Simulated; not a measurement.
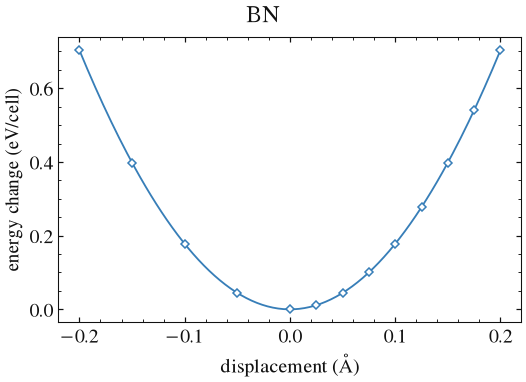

The picture above shows the energy change against displacement for BN, space group F-43m (No. 216).

Structure:
```
CELL_PARAMETERS angstrom
3.62600 0.00000 0.00000
0.00000 -3.62600 0.00000
0.00000 0.00000 -3.62600
ATOMIC_POSITIONS crystal
B 0.00000 0.50000 0.50000
B 0.50000 0.00000 0.50000
B 0.50000 0.50000 0.00000
B 0.00000 0.00000 0.00000
N 0.75000 0.75000 0.75000
N 0.25000 0.25000 0.75000
N 0.25000 0.75000 0.25000
N 0.75000 0.25000 0.25000
```

Computed with an electronic-structure code: one atom of a crystal moved along a line, all else fixed, by plane-wave density functional theory with PAW datasets, free energies less that of the undisturbed cell, pressure positive in compression; scalar-relativistic. Level: r2SCAN, no spin polarisation.

- wave cutoff: 500 eV
- k mesh: 6×6×6
- occupations: Gaussian
- smearing width: 0.05 eV
- k shift: (0, 0, 0) (mesh steps)
- start: as given
- moved atom: 5
- direction: (0, 0, 1) (Cartesian unit vector)

The points at displacement −0.15, −0.05, 0.1 and 0.2 follow from computed ones by symmetry.

From this curve and the settings, what does the calculation give for the force along the direction (sum over moved atoms), pressure and gap on the k mesh at the same points?

The force along the direction (sum over moved atoms) falls from 6.9 eV/Å at displacement −0.200 Å to −6.9 eV/Å at 0.200 Å, and changes sign near 0.000 Å. The pressure goes from −1.557 GPa at displacement −0.200 Å to −1.557 GPa at 0.200 Å, not monotonically, with a low of −5.157 GPa at 0.000 Å. The gap on the k mesh stays open and runs from 4.398 eV at displacement −0.200 Å to 4.398 eV at 0.200 Å, with its largest value, 4.985 eV, at 0.000 Å.

| displacement (Å) | force along the direction (sum over moved atoms) (eV/Å) | pressure (GPa) | gap on the k mesh (eV) |
| --- | --- | --- | --- |
| −0.200 | 6.9 | −1.557 | 4.398 |
| −0.150 | 5.3 | −3.115 | 4.567 |
| −0.100 | 3.5 | −4.244 | 4.722 |
| −0.050 | 1.8 | −4.928 | 4.861 |
| 0.000 | 0.0 | −5.157 | 4.985 |
| 0.025 | −0.9 | −5.099 | 4.925 |
| 0.050 | −1.8 | −4.928 | 4.861 |
| 0.075 | −2.7 | −4.642 | 4.793 |
| 0.100 | −3.5 | −4.244 | 4.722 |
| 0.125 | −4.4 | −3.734 | 4.646 |
| 0.150 | −5.3 | −3.115 | 4.567 |
| 0.175 | −6.1 | −2.388 | 4.484 |
| 0.200 | −6.9 | −1.557 | 4.398 |

Caveats: reference crystal is not relaxed.

Timing: 9 of the runs behind this (r2SCAN single point; inputs of 8 atoms) needed 3.2 to 8.4 s of wall time each (median 3.4 s), on 2 threads of AMD EPYC (Zen 3) or Intel Xeon 6975P-C (Granite Rapids). Launch command: `dft run input.yaml --threads 2 --pin off --max-ram 5120MiB --backend cpu --events-out ev --progress --plain --runs-dir out`. The hosts were shared, and the program was a development build.
